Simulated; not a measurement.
# Run report: W, geometry relaxation (part 1 of 2)

System: W (slab, 12 atoms in the cell).
Method: DFT PBE+D3(BJ), scalar-relativistic, plane waves, PAW, no spin polarisation.

The structure derives from an entry of the Crystallography Open Database. The input holds or restrains some coordinates. It belongs to a series of runs on one base structure; here: clean slab, lower planes held.

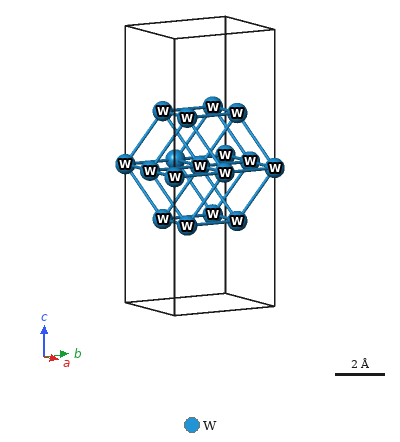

Fig. 1: The input geometry (ball-and-stick view of the cell of the calculation, with the vacuum cut short, seen slightly off an axis). An atom can appear more than once, as a periodic image. Near neighbours in the periodic cell (some may lie outside the picture): W has 6 W at 2.74 Å; W has 8 W at 2.74 Å.

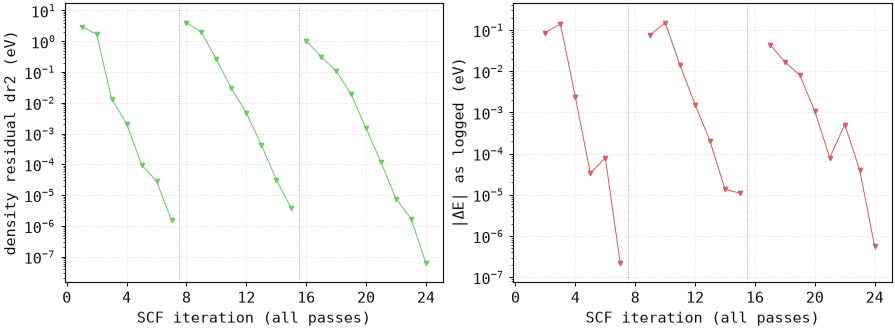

Fig. 2: Convergence of the self-consistent field: density residual dr2 and size of the energy change against the SCF iteration. The dotted lines part the SCF passes of the relaxation: geometry steps, rejected trials and re-solves on a re-selected basis. The passes take 7, 8 and 9 iterations.

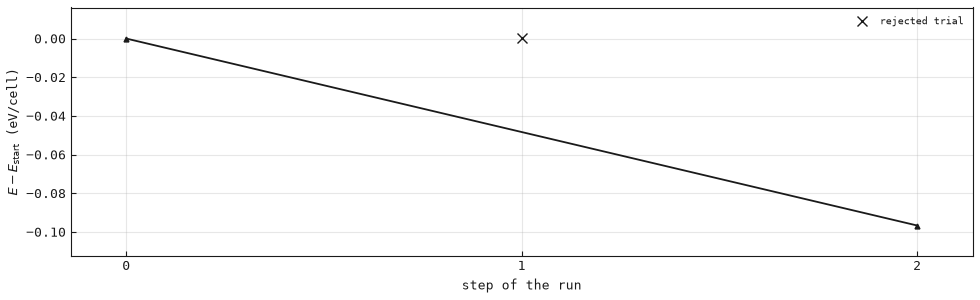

Fig. 3: Progress of the restrained relaxation, step by step (the first geometry is step 0 here and step 1 in the log).

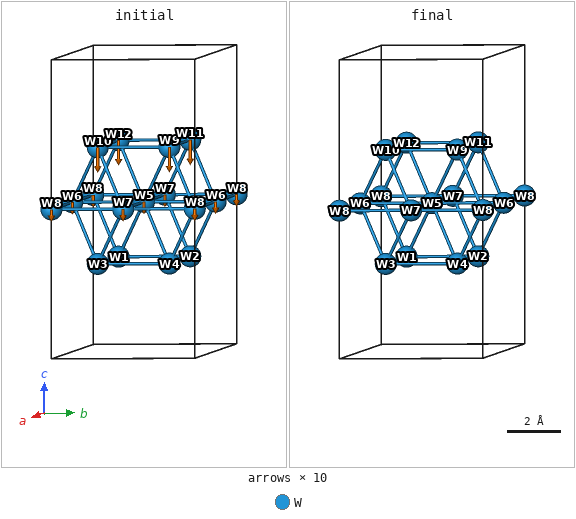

Fig. 4: Before (left) and after (right) the restrained relaxation, at one scale (ball-and-stick view of the cell of the calculation, with the vacuum cut short, seen slightly off an axis). The orange arrows give the displacements, magnified 10 times. The largest moves, 0.098 Å, are those of W9, W10, W11 and W12. The cell stays as it was. Among the contacts that change: W1–W5 2.736 → 2.697 Å. Over 2 geometry steps the energy falls by 96.7 meV per cell of the calculation. The largest force component goes from 0.47 to 0.015 eV/Å. The line search rejected the trial step at point 1 (counted from 0) and went back. (Atoms are counted from 1 in the order of the input.)

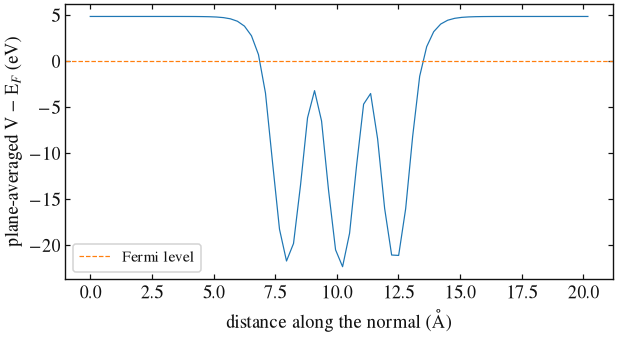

Fig. 5: Plane average of the electrostatic potential energy of an electron across the cell, from the Fermi level. The vacuum level lies 4.83 eV above the Fermi level.

These pictures come from the run below.

Input file:
```yaml
crystal:
  lattice:
    - [5.4721979616, 0.0, 0.0]
    - [-1.8240659872, 5.1592377156, 0.0]
    - [0.0, 0.0, 20.4680309258]
  atoms:
    - { symbol: W, position: [0.25, 0.25, 0.3908534255] }
    - { symbol: W, position: [0.25, 0.75, 0.3908534255] }
    - { symbol: W, position: [0.75, 0.25, 0.3908534255] }
    - { symbol: W, position: [0.75, 0.75, 0.3908534255] }
    - { symbol: W, position: [0.5, 0.5, 0.5] }
    - { symbol: W, position: [0.5, 0.0, 0.5] }
    - { symbol: W, position: [0.0, 0.5, 0.5] }
    - { symbol: W, position: [0.0, 0.0, 0.5] }
    - { symbol: W, position: [0.75, 0.75, 0.6091465745] }
    - { symbol: W, position: [0.75, 0.25, 0.6091465745] }
    - { symbol: W, position: [0.25, 0.75, 0.6091465745] }
    - { symbol: W, position: [0.25, 0.25, 0.6091465745] }
basis:
  ecutwfc: 420
kpoints:
  mp_grid: { grid: [4, 4, 1] }
hamiltonian:
  xc: pbe
  dispersion: d3bj
scf:
  occupations: { method: gaussian, width: 0.1 }
output:
  forces: true
  eigenvalues: true
relax:
  adjacent_minimum: "off"
  f_tol: 0.03
  max_steps: 70
  constraints: [{ sites: [0, 1, 2, 3] }]
efield:
  axis: 3
  dipole_correction: true
  ramp_width: 0.04
```

Run as:
```bash
dft run input.yaml --threads 4 --pin off --max-ram 10240MiB --backend cpu --events-out ev --progress --plain --runs-dir out
```

Output:
```
Engine: dft, aarch64-unknown-linux-gnu
Pseudopotentials: kind: paw
Pseudopotential: W, paw, valence charge 14, recommended cutoff 420 eV (normal), W.paw
Functional definition: PBE
  parameter kappa = 0.804
  parameter beta = 0.06672455060314922
  exchange = pbe_x(kappa = kappa, mu = beta*pi^2/3)
  correlation = pbe_c(beta = beta)
Crystal: 12 atoms, lattice volume = 577.861 Å³
Basis set: ecut = 420 eV, 11269 PW (Γ), exchange–correlation on 80×80×288 points (8 copies of the dense FFT grid, shifted against one another)
Bands: 101, of which v1, the nominal top of the filled ones, is band 84 counted from 1 (83 counted from 0)
Symmetry: 16 space group operations
k-points: 7 of 16
Non-local potential: W, projectors of the file, l = 0: 3, l = 1: 2, l = 2: 2, l = 3: 1
PAW form: soft (Blöchl's): semilocal exchange-correlation on the pseudo side does not see the compensation charge
PAW one-centre angular grid: W, 590 points (default); XC on 64 Gauss nodes
Initial density: superposition of atomic densities (neutral atoms: chi_scale 0, normalization atom), corrected by the library's trained network
Initial wavefunctions: pseudopotential atomic-orbital guess
Functional: x = pbe(κ = 0.804, μ = 0.2195149727645171), c = pbe(β = 0.06672455060314922)
SCF iter   1: F=—  HF=-124611.546816 eV  |F-HF|=—  |Δ(HF+E_count)|=         —  Δρ=9.39e-3  dr2=2.97e0  ethr=1.77e-3  p=0.000 e·Å  D=8.27e-14 V/Å  ΔV_dip=-0.00 eV  dr2_dipole=6.98e-8  V_vac-E_F(+/−)=5.17/5.17 eV  ⟨swp⟩=9.3  Hψ=3571  notcnv=0
efield: sawtooth ramp at fractional position 0.9800 (placed from the atoms, in the widest stretch of the axis that holds none; the zero of the levels goes with the place), width 0.0400; the density the first Hamiltonian is built on has a dipole p = 0.000 e·Å; the dipole correction subtracts the counter field D = 8.27e-14 V/Å, which shifts the + side's vacuum level by -0.00 eV against the − side's; the planar-averaged density in the ramp window peaks in size at 1.6e-5 e/Å³
preconditioner: auto → LDOS  [metal: Δε(μ)=0.053 eV  Ē_g=4.359 eV  σ=0.100 eV  W_gap=0.27  n_scr=102 (ndim 8)  ℏωp=13.1 eV  f_vac=0.577  D(μ)=12.05/eV (n_scr^D=66)  β→1.0]
SCF iter   2: F=—  HF=-124611.460158 eV  |F-HF|=—  |Δ(HF+E_count)|=   8.67e-2  Δρ=7.72e-3  dr2=1.67e0  ethr=1.77e-3  p=-0.000 e·Å  D=-2.01e-7 V/Å  ΔV_dip=0.00 eV  dr2_dipole=4.95e-9  V_vac-E_F(+/−)=4.88/4.88 eV  ⟨swp⟩=3.1  Hψ=1107  notcnv=0  defer=58
SCF iter   3: F=—  HF=-124611.318493 eV  |F-HF|=—  |Δ(HF+E_count)|=   1.42e-1  Δρ=9.26e-4  dr2=1.35e-2  ethr=9.91e-4  p=-0.000 e·Å  D=-6.64e-8 V/Å  ΔV_dip=0.00 eV  dr2_dipole=4.82e-9  V_vac-E_F(+/−)=4.92/4.92 eV  ⟨swp⟩=2.1  Hψ=931  notcnv=0  defer=58
SCF iter   4: F=—  HF=-124611.320872 eV  |F-HF|=—  |Δ(HF+E_count)|=   2.38e-3  Δρ=3.32e-4  dr2=2.10e-3  ethr=8.04e-6  p=-0.000 e·Å  D=-1.93e-7 V/Å  ΔV_dip=0.00 eV  dr2_dipole=2.13e-9  V_vac-E_F(+/−)=4.89/4.89 eV  ⟨swp⟩=2.9  Hψ=1222  notcnv=0  defer=42
SCF iter   5: F=—  HF=-124611.320839 eV  |F-HF|=—  |Δ(HF+E_count)|=   3.32e-5  Δρ=1.29e-4  dr2=9.71e-5  ethr=1.25e-6  p=-0.000 e·Å  D=-5.99e-8 V/Å  ΔV_dip=0.00 eV  dr2_dipole=8.40e-10  V_vac-E_F(+/−)=4.87/4.87 eV  ⟨swp⟩=2.0  Hψ=907  notcnv=0  defer=42
SCF iter   6: F=—  HF=-124611.320919 eV  |F-HF|=—  |Δ(HF+E_count)|=   7.95e-5  Δρ=4.94e-5  dr2=2.86e-5  ethr=1.34e-8  p=0.000 e·Å  D=1.05e-7 V/Å  ΔV_dip=-0.00 eV  dr2_dipole=1.20e-10  V_vac-E_F(+/−)=4.86/4.86 eV  ⟨swp⟩=19.9  Hψ=4056  notcnv=0
SCF iter   7: F=-124611.320920 eV  HF=-124611.320919 eV  |F-HF|=1.53e-6  |Δ(HF+E_count)|=   2.18e-7  Δρ=1.34e-5  dr2=1.54e-6  ethr=1.34e-8  p=0.000 e·Å  D=3.03e-8 V/Å  ΔV_dip=-0.00 eV  dr2_dipole=2.72e-11  V_vac-E_F(+/−)=4.86/4.86 eV  ⟨swp⟩=7.1  Hψ=2684  notcnv=0
SCF 1 converged in 7 iterations: F = -124611.320920 eV  dr2 = 1.54e-6
  greatest PAW one-centre occupation: 1.000 electrons in one spin orbital (limit 2), on the W atom at site 11 (counted from 0), in its partial waves of l = 0
relax step   1: F+E_penalty+E_count = -124611.32092037 eV  Δ(F+E_penalty+E_count) = +0.000e0 eV  max|allowed force component| = 4.689e-1 eV/Å  Δτ_max = 0.0000 Å  (7 SCF iters, dr2 threshold 2.25e-5 eV, accepted)
Initial density: handed on by an earlier stage of this run
Initial wavefunctions: those handed on with the density
iter 1 solved again at ethr=2.40e-3 eV; its pass at ethr=3.10e-3 eV (dr2=4.03e0 eV) is discarded
SCF iter   1: F=—  HF=-124611.563809 eV  |F-HF|=—  |Δ(HF+E_count)|=         —  Δρ=1.29e-2  dr2=4.05e0  ethr=2.40e-3  p=0.000 e·Å  D=3.37e-6 V/Å  ΔV_dip=-0.00 eV  dr2_dipole=7.86e-1  V_vac-E_F(+/−)=4.90/4.90 eV  ⟨swp⟩=1.1  Hψ=2762  notcnv=0  defer=22
efield: sawtooth ramp at fractional position 0.9800 (handed on by an earlier solve), width 0.0400; the density the first Hamiltonian is built on has a dipole p = 0.000 e·Å; the dipole correction subtracts the counter field D = 3.37e-6 V/Å, which shifts the + side's vacuum level by -0.00 eV against the − side's; the planar-averaged density in the ramp window peaks in size at 4.8e-6 e/Å³
preconditioner: auto → LDOS  [metal: Δε(μ)=0.023 eV  Ē_g=4.513 eV  σ=0.100 eV  W_gap=0.13  n_scr=102 (ndim 8)  ℏωp=13.1 eV  f_vac=0.588  D(μ)=11.22/eV (n_scr^D=66)  β→1.0]
SCF iter   2: F=—  HF=-124611.487605 eV  |F-HF|=—  |Δ(HF+E_count)|=   7.62e-2  Δρ=7.98e-3  dr2=1.96e0  ethr=2.40e-3  p=0.037 e·Å  D=1.15e-2 V/Å  ΔV_dip=-0.24 eV  dr2_dipole=7.42e-3  V_vac-E_F(+/−)=4.60/4.83 eV  ⟨swp⟩=3.0  Hψ=1030  notcnv=0  defer=22
SCF iter   3: F=—  HF=-124611.335567 eV  |F-HF|=—  |Δ(HF+E_count)|=   1.52e-1  Δρ=2.60e-3  dr2=2.57e-1  ethr=1.17e-3  p=0.011 e·Å  D=3.41e-3 V/Å  ΔV_dip=-0.07 eV  dr2_dipole=4.98e-2  V_vac-E_F(+/−)=4.77/4.84 eV  ⟨swp⟩=2.4  Hψ=1104  notcnv=0  defer=62
SCF iter   4: F=—  HF=-124611.321729 eV  |F-HF|=—  |Δ(HF+E_count)|=   1.38e-2  Δρ=8.32e-4  dr2=2.98e-2  ethr=1.53e-4  p=0.011 e·Å  D=3.36e-3 V/Å  ΔV_dip=-0.07 eV  dr2_dipole=6.81e-3  V_vac-E_F(+/−)=4.78/4.85 eV  ⟨swp⟩=2.1  Hψ=914  notcnv=0  defer=62
SCF iter   5: F=—  HF=-124611.320177 eV  |F-HF|=—  |Δ(HF+E_count)|=   1.55e-3  Δρ=4.00e-4  dr2=4.78e-3  ethr=1.78e-5  p=0.008 e·Å  D=2.41e-3 V/Å  ΔV_dip=-0.05 eV  dr2_dipole=1.36e-3  V_vac-E_F(+/−)=4.78/4.83 eV  ⟨swp⟩=3.0  Hψ=981  notcnv=0  defer=62
SCF iter   6: F=—  HF=-124611.320378 eV  |F-HF|=—  |Δ(HF+E_count)|=   2.01e-4  Δρ=1.34e-4  dr2=4.36e-4  ethr=2.85e-6  p=0.007 e·Å  D=2.18e-3 V/Å  ΔV_dip=-0.04 eV  dr2_dipole=9.35e-5  V_vac-E_F(+/−)=4.79/4.84 eV  ⟨swp⟩=2.1  Hψ=986  notcnv=0  defer=62
SCF iter   7: F=—  HF=-124611.320392 eV  |F-HF|=—  |Δ(HF+E_count)|=   1.37e-5  Δρ=5.25e-5  dr2=3.23e-5  ethr=2.59e-7  p=0.006 e·Å  D=1.89e-3 V/Å  ΔV_dip=-0.04 eV  dr2_dipole=1.99e-6  V_vac-E_F(+/−)=4.79/4.83 eV  ⟨swp⟩=2.1  Hψ=1073  notcnv=0  defer=62
SCF iter   8: F=-124611.320404 eV  HF=-124611.320403 eV  |F-HF|=1.20e-6  |Δ(HF+E_count)|=   1.09e-5  Δρ=2.15e-5  dr2=3.76e-6  ethr=8.18e-9  p=0.006 e·Å  D=1.82e-3 V/Å  ΔV_dip=-0.04 eV  dr2_dipole=7.53e-9  V_vac-E_F(+/−)=4.80/4.83 eV  ⟨swp⟩=16.9  Hψ=3693  notcnv=0
SCF 2 converged in 8 iterations: F = -124611.320404 eV  dr2 = 3.76e-6
  greatest PAW one-centre occupation: 1.000 electrons in one spin orbital (limit 2), on the W atom at site 3 (counted from 0), in its partial waves of l = 0
relax step   2: F+E_penalty+E_count = -124611.32040394 eV  Δ(F+E_penalty+E_count) = +5.164e-4 eV  max|allowed force component| = 6.229e-1 eV/Å  Δτ_max = 0.1956 Å  (8 SCF iters, dr2 threshold 1.37e-5 eV, rejected (line search))
iter 1 solved again at ethr=5.64e-4 eV; its pass at ethr=3.10e-3 eV (dr2=9.47e-1 eV) is discarded
```

Cost: a run of the PBE+D3(BJ) relaxation behind this (12 atoms in its input) took 21 s of wall time on 4 threads of Intel Xeon Platinum 8488C (Sapphire Rapids), with a peak memory of 1.5 GiB. The host was shared, so the time is rough. The program was a development build.
